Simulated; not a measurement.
GeTe

```
Te Ge
1.0
    -2.05174    3.55371    0.00000
     4.10347    0.00000    0.00000
     0.00000    0.00000  -10.81177
Te Ge
3 3
Cartesian
  0.0000 2.3692 -9.3209
  0.0000 0.0000 -5.7170
  2.0518 1.1846 -2.1131
  0.0000 0.0000 -10.7277
  2.0518 1.1846 -7.1238
  0.0000 2.3692 -3.5199
```

Space group R3m; a structure from a database of computed crystals, not necessarily the ambient phase; not relaxed (largest force 0.5 eV/Å); computed pressure about 4 GPa in this cell.

The calculation used an electronic-structure code Kohn-Sham DFT of a periodic cell, PBE, built-in PAW.

### Predict the valence pseudo-density and electron localisation function between the atoms.

Ge–Te (2.76 Å): ρ at the midpoint is about 0.39 e/Å³; the ELF peaks at about 0.70 in the valence shell of Te, 1.3 Å from its nucleus, and is about 0.65 at the midpoint.

### Does the calculation make it a metal, or give it a gap?

It is gapped, with a Kohn–Sham gap of 0.40 eV on the k-point mesh (the band edges may lie off the mesh, which would make the gap smaller).

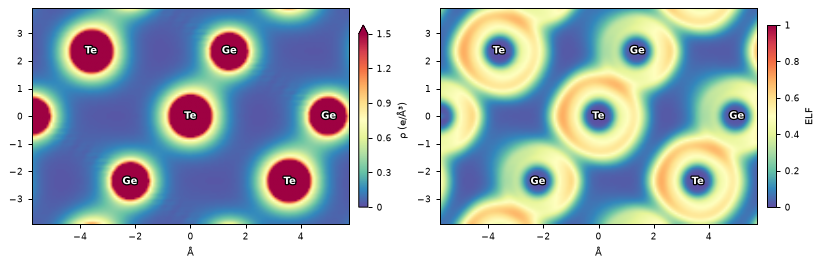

Computed valence pseudo-density and electron localisation function on the (110) plane of the conventional cell, in this order. 

Timing: a run of the PBE single point behind this (2 atoms in its input) took 4.8 s (wall time) on one thread of Intel Xeon at 2.3 GHz, with a peak memory of 0.41 GiB. The command was `dft run input.yaml --threads 1 --pin off --max-ram 3584MiB --backend cpu --events-out ev --progress --plain --runs-dir out`. The host was shared, so the time is rough. The program was a development build.
